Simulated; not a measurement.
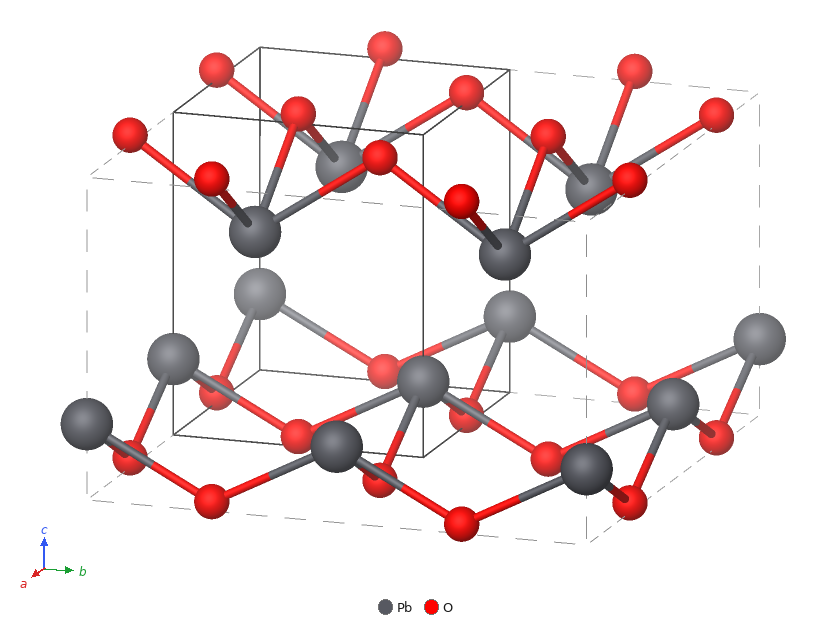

The structure above is drawn in ball-and-stick style and viewed slightly off an axis. Shown are 2×2×1 repeats of the conventional unit cell, one of them outlined in solid lines. Cell: a = 3.974 Å, b = 3.974 Å, c = 5.022 Å, α = 90.00°, β = 90.00°, γ = 90.00°.

- The compound is PbO.
- Its lattice is primitive tetragonal, its space group P4mm (No. 99).
- Content of the cell: 2 Pb, 2 O (Z = 2).
- The coordination shell of Pb holds four O at about 2.2 to 2.4 Å. Each O has four Pb in a distorted tetrahedral arrangement at about 2.2 to 2.4 Å.
- The contacts within bonding distance build PbO layers parallel to (001).

Origin of the cell: a measured structure from the Crystallography Open Database. The cell was then strained or its atoms displaced on purpose. An electronic-structure calculation with the program was run on it.

At this level of theory the run's own cell isn't at rest (compressed, at 5 GPa and forces up to 1.9 eV/Å), so its distances can differ from those at equilibrium, the more so the softer the solid.

Run time: the PBE single point behind this (4 atoms in its input) took 16 s of wall time on one thread of Arm Neoverse V1, with a peak memory of 0.35 GiB. The host was shared, so the time is rough. The program was a development build.
